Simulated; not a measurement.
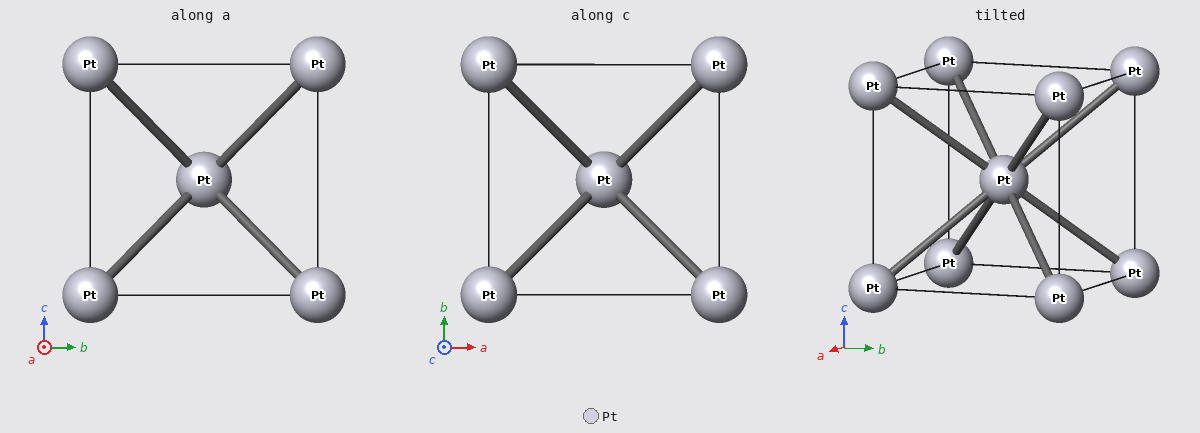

The figure gives a ball-and-stick picture of the atoms, viewed along the a axis, along the c axis and slightly off an axis. The lines enclose the drawn cell (a repeat of the simulation cell); boundary atoms appear with their images.

Lattice parameters: a = 3.07 Å, b = 3.07 Å, c = 3.12 Å, α = 90.00°, β = 90.00°, γ = 90.00°.

A stick is drawn for Pt–Pt up to 3.00 Å (cut-off distances).

### How many atoms are there in one cell?

2 (platinum), counting shared atoms by their share.

### Describe the environment of the Pt atoms.

Each Pt has eight Pt in a cubic arrangement at about 2.7 Å.

### Describe the bonded network.

The bonds build a three-dimensional framework.

### What pseudo-symmetry does the cell have?

Strictly the space group is I4/mmm (No. 139, within 0.01 Å). It is a distorted form of a body-centred cubic structure, space group Im-3m (No. 229) within 0.25 Å: body-centred cubic (W type).

Its origin is a structure listed in the Materials Project. The cell was then strained or its atoms displaced on purpose. The program was used for an electronic-structure calculation on it.

At this level of theory the cell isn't at rest (compressed, at 14 GPa), so its distances can differ from those at equilibrium, the more so the softer the solid.

Cost: the r2SCAN single point behind this took 41 s on one thread of Intel Xeon at 2.5 GHz (Skylake/Cascade Lake), with a peak memory of 0.51 GiB. The command was `dft run input.yaml --threads 1 --pin off --max-ram 2560MiB --backend cpu --events-out ev --progress --plain --runs-dir out`. The host was shared, so the time is rough. The program was a development build.
